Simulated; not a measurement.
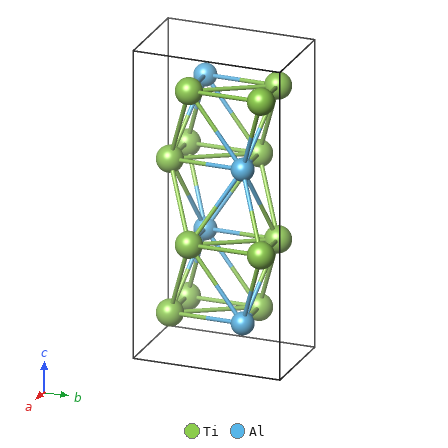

System: Ti₃Al, space group P6_3/mmc (No. 194). The picture shows the cell.

The given structure:
```yaml
crystal:
  lattice:
    - [-2.84390, -4.92578, 0.00000]
    - [2.84390, -4.92578, 0.00000]
    - [0.00000, 0.00000, 9.21544]
  atoms:
    - { symbol: Ti, position: [0.16969, 0.66062, 0.62500] }
    - { symbol: Ti, position: [0.16969, 0.66062, 0.12500] }
    - { symbol: Ti, position: [0.33938, 0.83031, 0.87500] }
    - { symbol: Ti, position: [0.33938, 0.83031, 0.37500] }
    - { symbol: Ti, position: [0.16969, 0.16969, 0.62500] }
    - { symbol: Ti, position: [0.16969, 0.16969, 0.12500] }
    - { symbol: Ti, position: [0.83031, 0.33938, 0.87500] }
    - { symbol: Ti, position: [0.83031, 0.33938, 0.37500] }
    - { symbol: Ti, position: [0.66062, 0.16969, 0.62500] }
    - { symbol: Ti, position: [0.66062, 0.16969, 0.12500] }
    - { symbol: Ti, position: [0.83031, 0.83031, 0.87500] }
    - { symbol: Ti, position: [0.83031, 0.83031, 0.37500] }
    - { symbol: Al, position: [0.66667, 0.66667, 0.62500] }
    - { symbol: Al, position: [0.66667, 0.66667, 0.12500] }
    - { symbol: Al, position: [0.33333, 0.33333, 0.87500] }
    - { symbol: Al, position: [0.33333, 0.33333, 0.37500] }
```

Method: rigid slide of a crystal across a plane by tilting cell vector c, one fault a cell, unrelaxed, by plane-wave density functional theory with PAW datasets, free energies less that of the undisturbed cell; scalar-relativistic. Level: PBEsol, no spin polarisation.

wave cutoff 420 eV; k mesh 8×8×5; occupations Gaussian; smearing width 0.15 eV; k shift (0, 0, 0) (mesh steps); start relaxed; height of the cut 0 (fraction of cell vector c); slip vector (1, 1) (multiples of cell vectors a and b).

Describe the result: the fault energy and shear traction against slip. The slip takes the values 0.0000, 0.0833, 0.1667, 0.2500, 0.3333, 0.4167, 0.5000, 0.5833, 0.6667, 0.7500, 0.8333, 0.9167.

The highest fault energy among the points, a lower bound to the barrier to rigid slip along this vector, is 1740 mJ/m² at slip 0.167; a local minimum of 94.9 mJ/m² at slip 0.333 lies on this line, which needn't make it a metastable fault. The shear traction goes from 0.00 GPa at slip 0.0000 to −4.79 GPa at 0.9167, not monotonically, with a high of 17.63 GPa at 0.0833 and a low of −15.27 GPa at 0.2500. The spacing at cut is 2.3 Å.

```csv
slip (fraction of the slip vector),fault energy (mJ/m²),shear traction (GPa)
0.0000,0.0,0.00
0.0833,915.3,17.63
0.1667,1743.6,-1.92
0.2500,830.4,-15.27
0.3333,94.9,-0.01
0.4167,441.0,2.19
0.5000,286.5,-0.63
0.5833,897.6,12.52
0.6667,1698.3,-0.01
0.7500,920.6,-12.86
0.8333,360.4,1.75
0.9167,531.1,-4.79
```

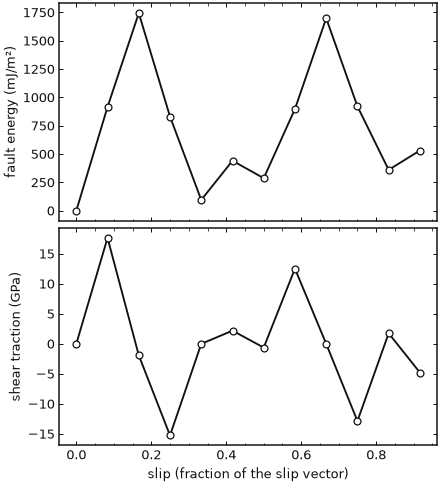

Time and hardware: 12 of the runs behind this (PBEsol single point; inputs of 16 atoms) took 8.8 to 25 s of wall time each (median 20 s), on 2 threads of AMD EPYC 9R45 (Zen 5). Launch command: `dft run input.yaml --threads 2 --pin off --max-ram 5120MiB --backend cpu --events-out ev --progress --plain --runs-dir out`. The hosts were shared, so the times are rough. The program was a development build.
